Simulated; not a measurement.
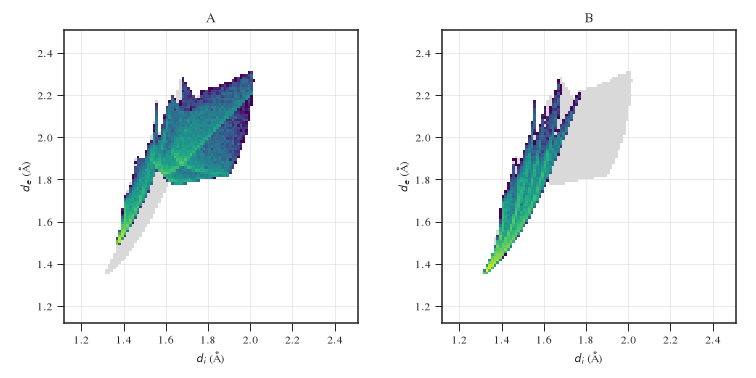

Fingerprint plots of the Hirshfeld surface computed for one As₂ unit (covalently bonded non-metal atoms) in NbAs₂ in space group C2/m, each panel colouring one kind of contact over the whole plot in grey. The kinds are As···As, As···Nb, in shuffled order.

The surface is where the fragment's share of the procrystal density (the sum of the densities of spherically averaged neutral Hartree-Fock atoms) equals one half. d_i and d_e are the distances from the surface to the nearest nucleus inside and outside. From Rb on the atoms have core potentials, so only their outer electrons count.

Source of the atomic positions: a calculation's input that goes back to an entry of the Crystallography Open Database (an earlier step may have relaxed or displaced it).

```yaml
crystal:
  lattice:
    - [9.43484, 0.00000, 0.00000]
    - [0.00000, 3.41051, 0.00000]
    - [-3.86257, 0.00000, 6.85437]
  atoms:
    - { symbol: Nb, position: [0.65684, 0.50000, 0.19583] }
    - { symbol: Nb, position: [0.34316, 0.50000, 0.80417] }
    - { symbol: As, position: [0.90519, 0.50000, 0.10682] }
    - { symbol: As, position: [0.09481, 0.50000, 0.89318] }
    - { symbol: As, position: [0.85857, 0.00000, 0.47149] }
    - { symbol: As, position: [0.14143, 0.00000, 0.52851] }
    - { symbol: Nb, position: [0.15684, 0.00000, 0.19583] }
    - { symbol: Nb, position: [0.84316, 0.00000, 0.80417] }
    - { symbol: As, position: [0.40519, 0.00000, 0.10682] }
    - { symbol: As, position: [0.59481, 0.00000, 0.89318] }
    - { symbol: As, position: [0.35857, 0.50000, 0.47149] }
    - { symbol: As, position: [0.64143, 0.50000, 0.52851] }
```

### Which panel shows which contact, and what share of the surface does each take?

A: As···As, 55 % of the area, smallest d_i + d_e about 2.9 Å. B: As···Nb, 45 % of the area, smallest d_i + d_e about 2.7 Å.

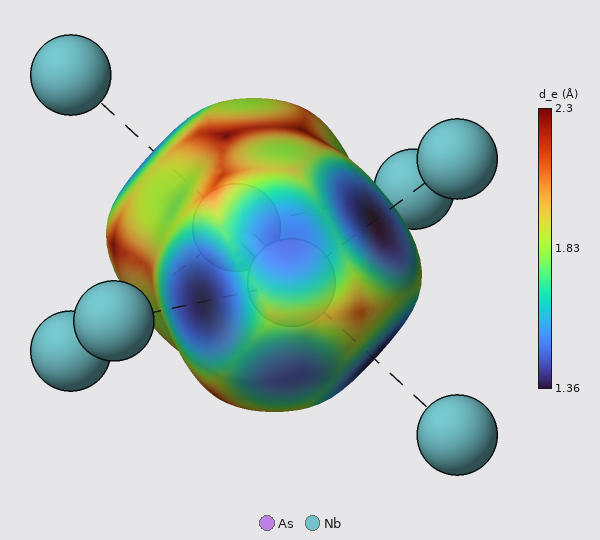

Hirshfeld surface computed for one As₂ unit (covalently bonded non-metal atoms) in NbAs₂ in space group C2/m, coloured by d_e. Dashed lines lead to the closest neighbours outside.

A run of the PBE single point behind this (6 atoms in its input) took 4.9 min of wall time on one thread of Arm Neoverse V2. The command was `dft run input.yaml --threads 1 --pin off --max-ram 2560MiB --backend cpu --events-out ev --progress --plain --runs-dir out`. The host was shared, and the program was a development build.
